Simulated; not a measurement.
Mg15SnS16: several calculations on one system

Part 1: Relaxation

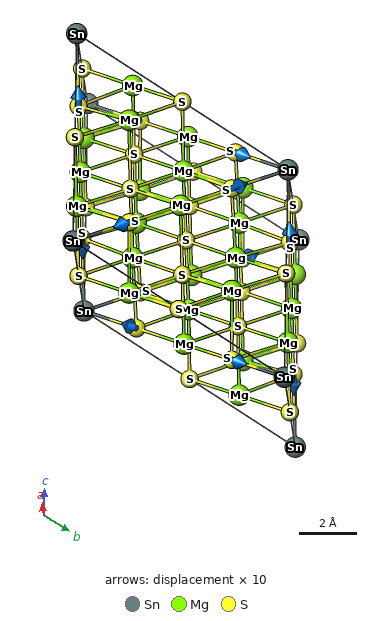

This is a relaxation of a defect cell of composition Mg15SnS16 (cell charge +1). The starting structure is drawn; blue arrows show the displacements, magnified 10 times.

Style: ball-and-stick. Shown: the cell of the calculation, from a free direction.

Case: Sn on a Mg site (a), charge +1, atoms relaxed at the host's cell.

Method: DFT PBE, scalar-relativistic, plane waves, PAW.

Input file:
```yaml
crystal:
  lattice:
    - [-5.2297550323, -5.2297550323, 5.2297550323]
    - [5.2297550323, 5.2297550323, 5.2297550323]
    - [-5.2297550323, 5.2297550323, -5.2297550323]
  atoms:
    - { symbol: Sn, position: [0.0, 0.0, 0.0], spin: 0.143 }
    - { symbol: Mg, position: [0.2521057669, 0.0, 0.7478942331] }
    - { symbol: Mg, position: [0.0, 0.2521057669, 0.7478942331] }
    - { symbol: Mg, position: [0.5, 0.0, 0.5] }
    - { symbol: Mg, position: [0.2521057669, 0.2521057669, 0.5042115339] }
    - { symbol: Mg, position: [0.0, 0.5, 0.5] }
    - { symbol: Mg, position: [0.7478942331, 0.0, 0.2521057669] }
    - { symbol: Mg, position: [0.5042115339, 0.2521057669, 0.2521057669] }
    - { symbol: Mg, position: [0.2521057669, 0.5042115339, 0.2521057669] }
    - { symbol: Mg, position: [0.0, 0.7478942331, 0.2521057669] }
    - { symbol: Mg, position: [0.7478942331, 0.2521057669, 0.0] }
    - { symbol: Mg, position: [0.5, 0.5, 0.0] }
    - { symbol: Mg, position: [0.2521057669, 0.7478942331, 0.0] }
    - { symbol: Mg, position: [0.7478942331, 0.4957884661, 0.7478942331] }
    - { symbol: Mg, position: [0.4957884661, 0.7478942331, 0.7478942331] }
    - { symbol: Mg, position: [0.7478942331, 0.7478942331, 0.4957884661] }
    - { symbol: S, position: [0.0, 0.5, 0.0] }
    - { symbol: S, position: [0.25, 0.5, 0.75] }
    - { symbol: S, position: [0.0, 0.7380114584, 0.7380114584], spin: 0.143 }
    - { symbol: S, position: [0.5, 0.5, 0.5] }
    - { symbol: S, position: [0.25, 0.75, 0.5] }
    - { symbol: S, position: [0.0, 0.0, 0.5] }
    - { symbol: S, position: [0.75, 0.5, 0.25] }
    - { symbol: S, position: [0.5, 0.75, 0.25] }
    - { symbol: S, position: [0.2619885416, 0.0, 0.2619885416], spin: 0.143 }
    - { symbol: S, position: [0.0, 0.2619885416, 0.2619885416], spin: 0.143 }
    - { symbol: S, position: [0.7380114584, 0.7380114584, 0.0], spin: 0.143 }
    - { symbol: S, position: [0.5, 0.0, 0.0] }
    - { symbol: S, position: [0.2619885416, 0.2619885416, 0.0], spin: 0.143 }
    - { symbol: S, position: [0.7380114584, 0.0, 0.7380114584], spin: 0.143 }
    - { symbol: S, position: [0.5, 0.25, 0.75] }
    - { symbol: S, position: [0.75, 0.25, 0.5] }
  host:
    lattice:
      - [0.0, 2.6148775162, 2.6148775162]
      - [2.6148775162, 0.0, 2.6148775162]
      - [2.6148775162, 2.6148775162, 0.0]
    atoms:
      - { symbol: Mg, position: [0.0, 0.0, 0.0] }
      - { symbol: S, position: [0.5, 0.5, 0.5] }
total_charge: 1
basis:
  ecutwfc: 420
  xc_grid: 2
kpoints:
  mp_grid: { grid: [2, 2, 2], shift: [0.5, 0.5, 0.5] }
hamiltonian:
  xc: pbe
scf:
  occupations: { method: gaussian, width: 0.01 }
output:
  forces: true
  stress: false
  eigenvalues: true
  populations: true
  charged_corrections:
    defect_position: [0.0, 0.0, 0.0]
    epsilon: [[16.3551, 0.0, 0.0], [0.0, 16.3551, 0.0], [0.0, 0.0, 16.3551]]
  write_density: true
  write_potential: true
  elf: true
  volumetric_format: npy
magnetization:
  spin_polarized: true
relax:
  adjacent_minimum: "off"
  f_tol: 0.025
  max_steps: 45
```

Command:
```bash
dft run input.yaml --threads 4 --pin off --max-ram 6144MiB --backend cpu --events-out ev --progress --plain --runs-dir out
```

> Atoms of which element are displaced furthest, and by how much?

Sulfur: up to 0.081 Å, against 0.010 Å for magnesium.

> Describe the change and its energy.

After 2 geometry steps the energy has fallen by 0.211 eV per cell of the calculation. Largest force component: 0.82 eV/Å at the start, 0.0088 eV/Å at the end. The largest moves, 0.081 Å, are those of S19, S25, S26, S27, S29 and S30. S30 goes along [1 0 1]. Largest moves by element: S 0.081 Å, Mg 0.010 Å. Sn stays in place. The lattice vectors keep their values. Some distances before and after: Mg12–S27 2.489 → 2.571 Å, Sn1–S19 2.740 → 2.659 Å, Mg10–S21 2.593 → 2.586 Å, Mg10–S25 2.639 → 2.644 Å. Bond angles that change, for instance: Mg7–S27–Mg14 175.5° → 179.3°, S19–Mg2–S29 94.5° → 90.7°. Cost: 43 s on 4 threads of Arm Neoverse V1, on a shared host, peak memory 1.9 GiB.

Limits of the set-up: the cell is charged, on a uniform background, and energies carry no finite-size correction.

Part 2: Relaxation

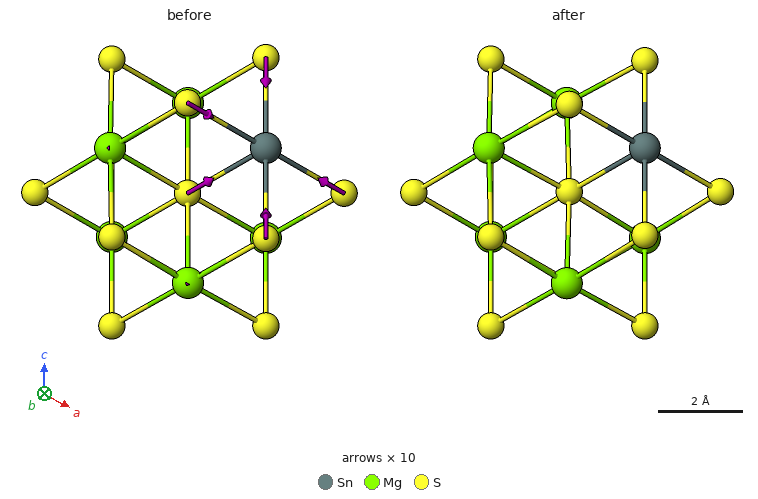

The structure of a defect cell of composition Mg₁₅SnS₁₆ (cell charge +2) before (left) and after (right) a relaxation, at one scale. The purple arrows give the displacements, 10 times their true length.

A ball-and-stick model of the atoms within 4.2 Å of the atom that moves most (axes of the cell of the calculation), seen along the b axis.

Case: Sn on a Mg site (a), charge +2, atoms relaxed at the host's cell.

Computed with DFT PBE, scalar-relativistic, plane waves, PAW. Set-up: plane-wave cutoff 420 eV; k-point mesh 2 × 2 × 2; occupations gaussian; smearing width 0.01 eV; mesh shifted by (0.5, 0.5, 0.5); no spin polarisation; atoms relaxed in a fixed cell; force threshold 0.025 eV/Å; at most 45 steps.

**What changed between the two?**

The largest moves, 0.092 Å, are those of S atoms. By element the largest moves are S 0.092 Å, Mg 0.009 Å. Sn stays in place. The lattice vectors keep their values. Near-neighbour distances that change, for instance: Mg–S 2.571 → 2.662 Å, S–Sn 2.659 → 2.567 Å, Mg–S 2.644 → 2.651 Å, Mg–S 2.586 → 2.580 Å. Bond angles that change, for instance: Mg–S–Mg 179.3° → 176.4°, Mg–S–Mg 90.3° → 88.2°, Sn–S–Mg 89.7° → 91.8°. After 3 geometry steps the energy has fallen by 0.274 eV per cell of the calculation. The largest force component goes from 0.93 to 0.0029 eV/Å. Cost: 22 s on 4 threads of Arm Neoverse V1, with other jobs on the host, peak memory 1.2 GiB.

Limits of the set-up: the cell is charged, on a uniform background, and energies carry no finite-size correction.

Part 3: Defect

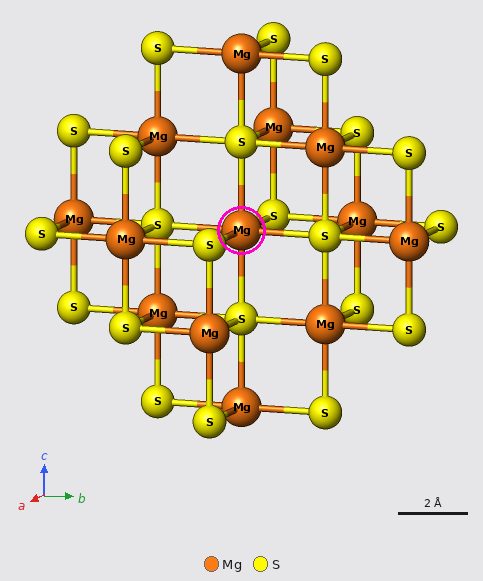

Perfect MgS. Style: ball-and-stick. Shown: the atoms within 6.0 Å of one point, in a slice 5.0 Å thick across the line of sight, slightly off an axis.

Level of theory: DFT PBE, scalar-relativistic, plane waves, PAW. (plane-wave cutoff 420 eV; k-point mesh 2 × 2 × 2; occupations gaussian; smearing width 0.01 eV; mesh shifted by (0.5, 0.5, 0.5); collinear spin) The cell is small and the k-mesh coarse, so the numbers are rough. A uniform background neutralises the charged cell. The axes drawn are those of the host's conventional cell.

A magnesium atom is replaced by tin at the ringed place, in charge state +1. The supercell has 32 sites, and the atoms are relaxed at the host's cell.

Question: Predict the relaxed surroundings of the defect.

Answer: In the host the Mg atom has 6 S at 2.61 Å; the Sn atom ends with 6 S at 2.66 Å. Of the host's atoms, a sulfur atom moves furthest from its site, by 0.04 Å.

The relaxed defect, seen from the same direction:

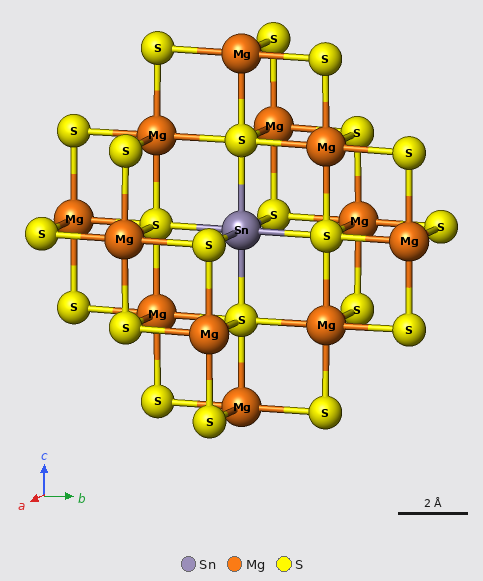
